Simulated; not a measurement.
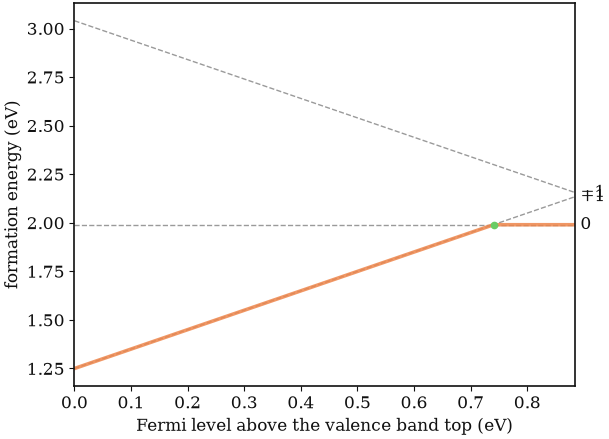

The figure shows the formation energy of each charge state against the Fermi level for substitution (removed W, added Re) in WS₂. The thick line follows the lowest charge state; the axis spans the host's computed gap.

Cell as given: a = 3.154 Å, b = 3.154 Å, c = 12.145 Å, α = 90.00°, β = 90.00°, γ = 120.00°; 6 atoms.

Calculation: charge states of a point defect in a periodic supercell, each relaxed, energies over the elements' standard states with the Fermi level at the host's valence band top, point-charge and potential alignment terms added, no band filling term, levels over that top; plane waves with PAW datasets; energies extrapolated to zero smearing. Level: PBE with D3(BJ), allowed.

host atoms in supercell 42; wave cutoff 420 eV; k mesh 2×2×2; occupations Gaussian; smearing width 0.01 eV; k shift (0, 0, 0) (mesh steps); start displacement 0 Å; defect kind substitution; removed element W; added element Re; defect place (0.3333, 0.6667, 0.75) (fraction of the host cell vector); host gap 0.884 eV; static dielectric xx yy zz (14.17, 14.17, 6.65).

### Where do the charge transition levels lie?

The stable charge changes at 0.74 eV (+1/0) above the valence band top.

### Which charge is stable in p-type, intrinsic and n-type conditions?

Of the charges run, the lowest is +1 at the valence band top, +1 at mid-gap and 0 at the conduction band bottom, 0.88 eV higher.

### What is the formation energy at mid-gap?

With the Fermi level at mid-gap the formation energy is 1.7 eV against the elements' standard states.

Caveats: charged cell in a neutralising background; coarse k mesh; fractional moment from partly filled bands; narrow smearing for a metal; potential alignment in doubt; small supercell; starting moments lost; symmetry that the supercell leaves at the site kept.

Wall times with 42 atoms in the input: PBE+D3(BJ) single point, 20 s; PBE+D3(BJ) relaxation (3 runs), 2.9 to 3.6 min each. They ran on 4 threads of Arm Neoverse V1. Launch command: `dft run input.yaml --threads 4 --pin off --max-ram 6144MiB --backend cpu --events-out ev --progress --plain --runs-dir out`. The times give a sense of scale, and aren't a controlled comparison. The machines were shared with other jobs. The program was a development build.
